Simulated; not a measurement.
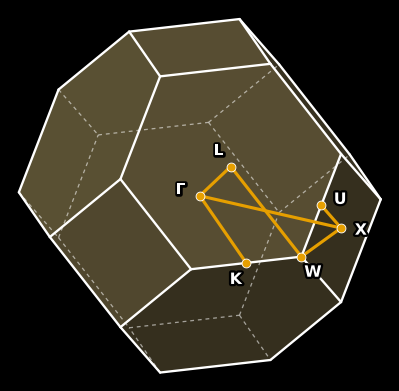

For Cr, the input geometry of an electronic-structure calculation (not necessarily at equilibrium); the starting structure was generated, so it need not be a known form of this composition: the figure shows the first Brillouin zone with its special points and a band path. The drawing is computed from the coordinates (standard cell, symmetry found to 0.002 Å).

Labels and path follow the convention of Hinuma et al. (2017), as computed by seekpath.

### Name the Bravais lattice of the crystal.

A face-centred cubic lattice (cF; extended symbol cF2). The zone is a truncated octahedron in its combinatorial type: 14 faces (6 with 4 edges, 8 with 6 edges), 36 edges, 24 vertices.

### In which order does the conventional band path visit the special points?

Γ–X–U | K–Γ–L–W–X

Time and hardware: the calculation behind this (2 atoms in its input) took 7 s of wall time on 2 threads of Intel Xeon 6975P-C (Granite Rapids). The host was shared, so the time is rough. The program was a development build.
